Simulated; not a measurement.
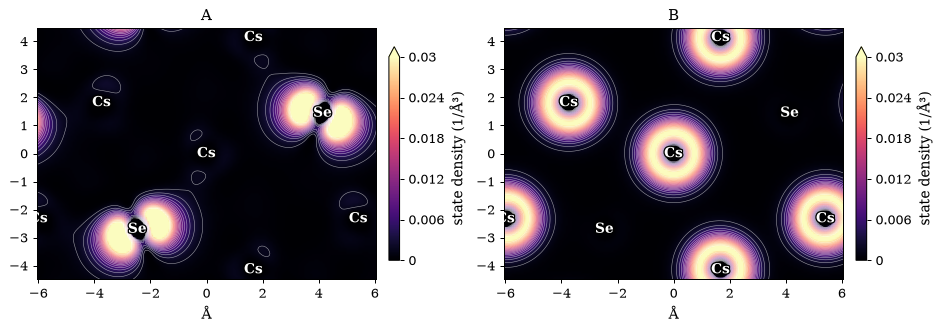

Cs₂Se₃: densities of the states in two energy windows, on the (100) plane of the conventional cell.

Space group Cmc2_1.

Theory: DFT r2SCAN, scalar-relativistic, plane waves, PAW.

In a PAW calculation such maps are meaningful between the atoms, not at the nuclei.

Q: Match the panels to the energy ranges (zero at the valence-band maximum): −8.9 to −8.0 eV and −0.6 to 0.0 eV.

A: Panel A: −0.6 to 0.0 eV, the top of the valence band, mainly Se 4p (over 95 %).
Panel B: −8.9 to −8.0 eV, a separate group of bands, mainly Cs 5p (over 95 %).
The characters are Löwdin shares on a minimal set of atomic orbitals.

Cost of the run: 90 s on 2 threads of Arm Neoverse N1 (shared host), peak memory 1.5 GiB.
